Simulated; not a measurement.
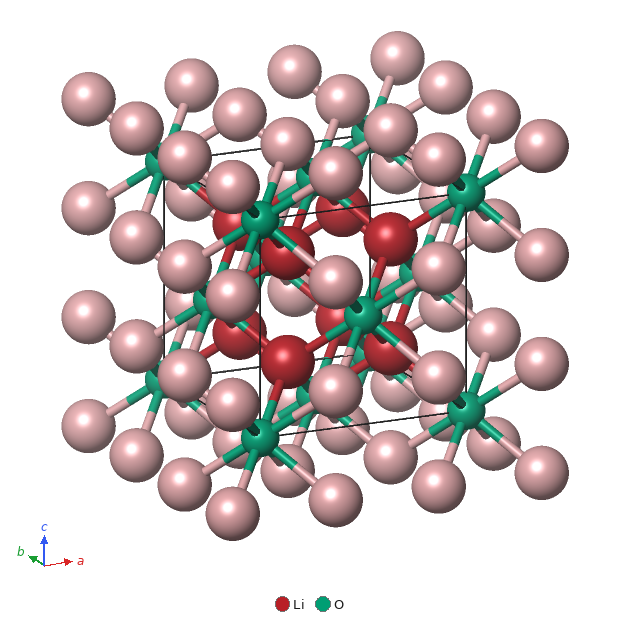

Structure drawing (ball-and-stick), viewed slightly off an axis. Thin lines show the conventional unit cell, with boundary atoms drawn in all their periodic places. Atoms just outside the outline that bond to atoms inside are added, in fainter colours.

Describe the arrangement of the atoms.

- Its composition is Li$_{2}$O.
- It takes space group Fm-3m (No. 225) on a face-centred cubic lattice.
- In terms of structure types, this is antifluorite.
- Cell content 8 Li, 4 O; Z = 4.
- The neighbours of Li are four O in a tetrahedral arrangement. Each O has eight Li in a cubic arrangement.
- The bonds build a three-dimensional framework.

The initial geometry was a structure listed in the Materials Project, with elements exchanged, so it need not be a known form of the compound. The final geometry of a relaxation with the program, DFT PBE, scalar-relativistic, plane waves, PAW is shown.

Time and hardware: the PBE cell relaxation behind this (3 atoms in its input) took 5.5 s of wall time on one thread of Arm Neoverse N1. The host was shared, so the time is rough. The program was a development build.
